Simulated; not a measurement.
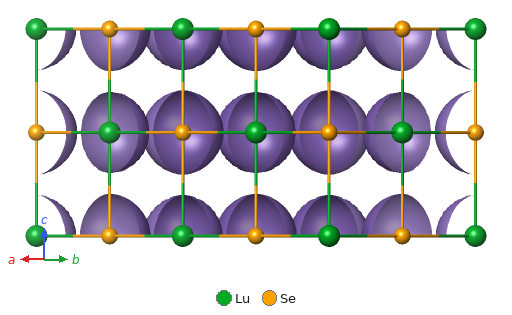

Figure. LuSe. Isosurface of the valence electron density at 0.5 e/Å³ (purple), seen along [110]. Sticks mark near contacts.

Space group Fm-3m; computed pressure about 10 GPa in this cell; computed without spin polarisation.

Theory: DFT, PBEsol, PAW with the program's default frozen-core files, scalar-relativistic; relaxation of cell and atoms.

Core electrons are frozen (PAW), and the valence fields are smoothed inside the atomic spheres.

```xyz
8
Lattice="5.3911 0.0000 0.0000 0.0000 5.3911 0.0000 0.0000 0.0000 5.3911" Properties=species:S:1:pos:R:3 pbc="T T T"
Lu    0.0000    0.0000    0.0000
Lu    2.6956    2.6956    0.0000
Lu    2.6956    0.0000    2.6956
Lu    0.0000    2.6956    2.6956
Se    2.6956    0.0000    0.0000
Se    0.0000    2.6956    0.0000
Se    0.0000    0.0000    2.6956
Se    2.6956    2.6956    2.6956
```

### How is the density connected at this value?

At this value the density breaks into separate islands; it holds about 85 % of the electrons treated as valence. It bridges none of the near contacts. It is pinched off along the shortest Lu–Se (2.70 Å) contacts. On the grid the lowest density along these lines, outside the cores, is 0.32 e/Å³ (Lu–Se, 2.70 Å).

### Does the calculation make it a metal, or give it a gap?

It has no gap at the Fermi level in this calculation.

The PBEsol relaxation behind this (2 atoms in its input) took 51 s of wall time on one thread of Arm Neoverse V1, with a peak memory of 0.42 GiB. The command was `dft run input.yaml --threads 1 --pin off --max-ram 2560MiB --backend cpu --events-out ev --progress --plain --runs-dir out`. The host was shared, and the program was a development build.
